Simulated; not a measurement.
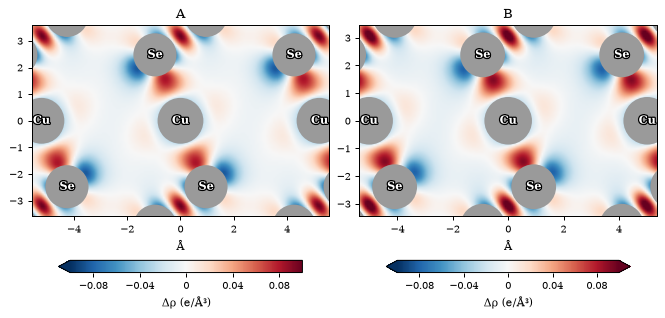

CuSe2: deformation density on the (001) plane of the conventional cell at two volumes, with the same fractional coordinates and one colour scale. Grey discs cover the cores.

Space group Pnnm; not relaxed (largest force 0.4 eV/Å); spin-polarised.

Theory: DFT PBE, scalar-relativistic, plane waves, PAW.

Which panel is the larger cell, by how much, and what changes?

Answer. A is the larger cell: A has 112 % of the volume of B.
- From B to A, Se–Se goes from 2.33 to 2.42 Å, and Δρ at its midpoint from +0.11 to +0.1 e/Å³.
- From B to A, Cu–Se goes from 2.56 to 2.65 Å, and Δρ at its midpoint from +0.07 to +0.06 e/Å³.
- The pressure is 2.4 GPa in B and −5.0 GPa in A.
- Bader charges in B: Cu +0.44 and Se −0.22 e; in A: Cu +0.46 and Se −0.23 e.
- The rearranged charge is 0.19 e an atom in B and 0.18 e in A.

Of two timed runs behind this (inputs of 6 atoms), the shorter took 2 min of wall time and the longer 2.7 min, on 2 threads of Intel Xeon at 2.5 GHz (Skylake/Cascade Lake). The hosts were shared, so the times are rough. The program was a development build.
